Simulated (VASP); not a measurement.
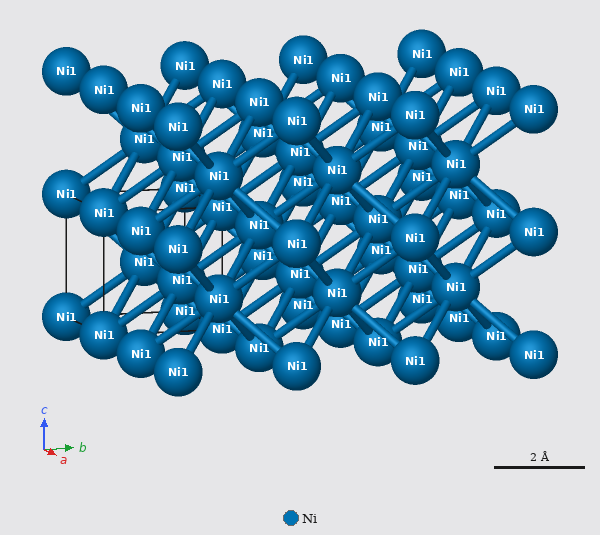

The structure (ball-and-stick view of the cell 2 times as large as that of the calculation, set on its symmetry axes, repeated 3 × 3 × 2, seen slightly off an axis; atoms are numbered from 1 in the order of the input).

# Ni: one change and its effect

System: Ni (Im-3m, 1 atom in the cell).
Method of run A: Kohn-Sham DFT of a periodic cell, PBEsol, VASP PAW PBE potentials, minimal, spin-polarised (VASP 6.6.1).

The structure derives from a Materials Project entry. 

INCAR, run A:
```
SYSTEM = Ni
PREC = Accurate
ENCUT = 500
EDIFF = 1E-6
ISMEAR = -1
SIGMA = 0.01
LREAL = .FALSE.
LASPH = .TRUE.
NELM = 120
ALGO = Normal
ISIF = 2
LWAVE = .FALSE.
LCHARG = .FALSE.
ISPIN = 2
MAGMOM = 1
LORBIT = 11
LMAXMIX = 4
GGA = PS
NBANDS = 15
```

KPOINTS, run A:
```
Automatic mesh
0
G
  13 13 13
  0 0 0
```

POSCAR, run A:
```
Ni
1.0
   -1.3837154700      1.3837154700      1.3837154700
    1.3837154700     -1.3837154700      1.3837154700
    1.3837154700      1.3837154700     -1.3837154700
Ni
1
Direct
    0.0000000000      0.0000000000      0.0000000000
```

Launched with:
```bash
cat potpaw_PBE.64/Ni/POTCAR > POTCAR
mpirun -np 1 vasp_std > vasp.out
```

Hardware: 1 thread of Intel Xeon (Granite Rapids), 64 GiB of memory available, shared host.

OSZICAR and lines of OUTCAR (run A):
```
N       E                     dE             d eps       ncg     rms          rms(c)
DAV:   1     0.308813620574E+02    0.30881E+02   -0.40244E+03  5359   0.831E+02
DAV:   2    -0.586943684073E+01   -0.36751E+02   -0.34336E+02  5740   0.158E+02
DAV:   3    -0.715337794940E+01   -0.12839E+01   -0.12600E+01  6209   0.291E+01
DAV:   4    -0.716075740324E+01   -0.73795E-02   -0.73780E-02  6126   0.211E+00
DAV:   5    -0.716083873415E+01   -0.81331E-04   -0.81330E-04  6240   0.198E-01    0.106E+01
DAV:   6    -0.635683478338E+01    0.80400E+00   -0.13614E+01  7245   0.409E+01    0.556E+00
DAV:   7    -0.605193332148E+01    0.30490E+00   -0.22054E+00  6741   0.149E+01    0.200E+00
DAV:   8    -0.603419482965E+01    0.17738E-01   -0.31418E-02  6779   0.123E+00    0.931E-01
DAV:   9    -0.603169581070E+01    0.24990E-02   -0.16516E-03  8396   0.228E-01    0.246E-01
DAV:  10    -0.603119193181E+01    0.50388E-03   -0.31169E-04  8339   0.902E-02    0.327E-02
DAV:  11    -0.603119213077E+01   -0.19896E-06   -0.18167E-05  6715   0.458E-02    0.270E-02
DAV:  12    -0.603119484761E+01   -0.27168E-05   -0.18905E-06  5990   0.154E-02    0.765E-03
DAV:  13    -0.603119512686E+01   -0.27926E-06   -0.21005E-06  4277   0.101E-02
   1 F= -.60311951E+01 E0= -.60309391E+01  d E =-.512110E-03  mag=     0.5927
[... from OUTCAR:]
  free energy    TOTEN  =        -6.03119513 eV
  energy without entropy =       -6.03068302  energy(sigma->0) =       -6.03093907
 E-fermi :   9.4207     XC(G=0): -13.5881     alpha+bet :-16.9016
  free  energy   TOTEN  =        -6.0311951269 eV
  energy  without entropy=       -6.0306830172  energy(sigma->0) =       -6.03093907
```

For run B the input was changed thus:
```diff
-SIGMA = 0.01
+SIGMA = 0.1
```

Predict how the results change.

The energy of run B (smearing taken to zero) is 0.01 meV per atom higher, which measures how much it depends on this numerical setting. The net moment of the cell goes from 0.59 to 0.54 μB. The pressure goes from −2.46 to −2.29 GPa. The number of SCF iterations is the same.

OSZICAR and lines of OUTCAR (run B):
```
N       E                     dE             d eps       ncg     rms          rms(c)
DAV:   1     0.308708300735E+02    0.30871E+02   -0.40244E+03  5359   0.831E+02
DAV:   2    -0.590194734999E+01   -0.36773E+02   -0.34326E+02  5740   0.158E+02
DAV:   3    -0.718967141987E+01   -0.12877E+01   -0.12687E+01  6209   0.292E+01
DAV:   4    -0.719705654021E+01   -0.73851E-02   -0.73840E-02  6126   0.211E+00
DAV:   5    -0.719713756149E+01   -0.81021E-04   -0.81020E-04  6240   0.198E-01    0.106E+01
DAV:   6    -0.638593168385E+01    0.81121E+00   -0.13520E+01  7245   0.410E+01    0.559E+00
DAV:   7    -0.608158462691E+01    0.30435E+00   -0.22196E+00  6741   0.149E+01    0.197E+00
DAV:   8    -0.606382234838E+01    0.17762E-01   -0.32500E-02  6741   0.125E+00    0.904E-01
DAV:   9    -0.606151741707E+01    0.23049E-02   -0.11382E-03  8283   0.185E-01    0.253E-01
DAV:  10    -0.606097365600E+01    0.54376E-03   -0.31700E-04  8187   0.958E-02    0.364E-02
DAV:  11    -0.606097429718E+01   -0.64118E-06   -0.10840E-05  6923   0.200E-02    0.181E-02
DAV:  12    -0.606097536586E+01   -0.10687E-05   -0.25512E-06  5632   0.123E-02    0.504E-03
DAV:  13    -0.606097525713E+01    0.10873E-06   -0.70326E-08  3605   0.251E-03
   1 F= -.60609753E+01 E0= -.60309257E+01  d E =-.600992E-01  mag=     0.5367
[... from OUTCAR:]
  free energy    TOTEN  =        -6.06097526 eV
  energy without entropy =       -6.00087605  energy(sigma->0) =       -6.03092565
 E-fermi :   9.4446     XC(G=0): -13.5886     alpha+bet :-16.9016
  free  energy   TOTEN  =        -6.0609752571 eV
  energy  without entropy=       -6.0008760450  energy(sigma->0) =       -6.03092565
```

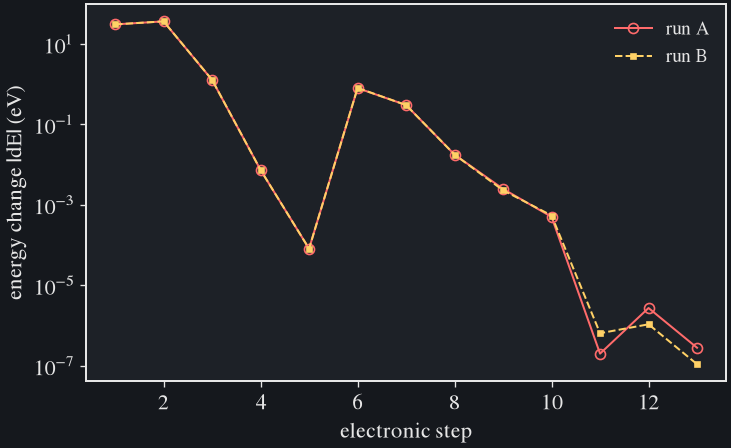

Convergence of the two runs: energy change |dE| against the electronic step. Run A takes 13 steps in all, and run B takes 13.

The two runs side by side:

```tsv
quantity	run A	run B
outcome	converged	converged
free energy per atom (eV)	−6.0312	−6.0610
energy per atom, smearing taken to zero (eV)	−6.0309	−6.0309
gap on the mesh (eV)	0.00	0.00
net moment of the cell (μB)	0.59	0.54
pressure (GPa)	−2.46	−2.29
largest force (eV/Å)	0.000	0.000
SCF iterations	13	13
irreducible k-points	84	84
plane waves at Γ	276	276
```

For run B: The settings depart from the standard set-up of this series, which can bear on the numbers.

Two timed runs behind this (PBEsol single point) took 11 s of wall time each, on one MPI rank of Intel Xeon 6975P-C (Granite Rapids). The machines were shared, so the times are rough.
